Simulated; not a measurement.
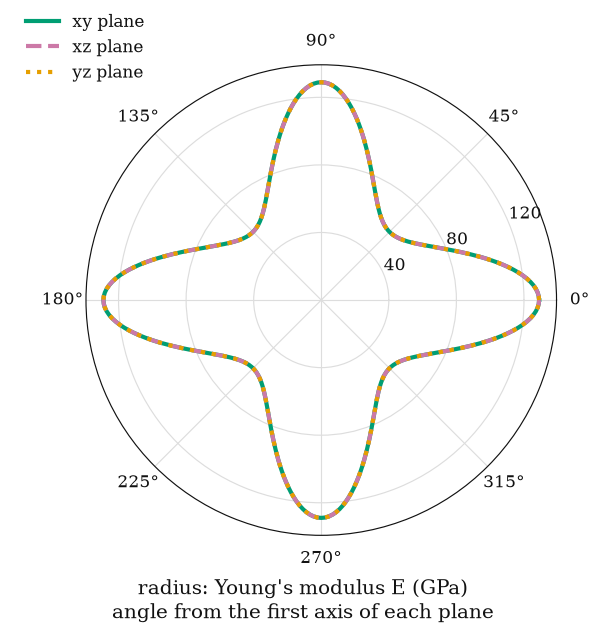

The plot gives the computed Young's modulus as a function of direction in the xy, xz and yz planes.

Computed with an electronic-structure code: plane-wave DFT, no spin polarisation; elastic constants in Voigt order on the axes of the given cell. Level: PBE.

> For which of these solids was it computed?
A. ZrO₂, Fm-3m (No. 225), 11.0 Å³/atom
B. SnSe, Fm-3m (No. 225), 27.3 Å³/atom
C. BP, F-43m (No. 216), 11.7 Å³/atom

B, SnSe: E along x, y, z: 129, 129, 129 GPa. The others give: BP, E along x, y, z: 315, 315, 315 GPa; ZrO₂, E along x, y, z: 506, 506, 506 GPa.

For ZrO₂, limits of the calculation: cell stressed by over 3 GPa.

Timing: 3 timed runs behind this (PBE elastic-constant) took 3.2 to 8.7 s of wall time each, on 2 threads of various Arm Neoverse and Intel Xeon processors. Shared hosts; development build.
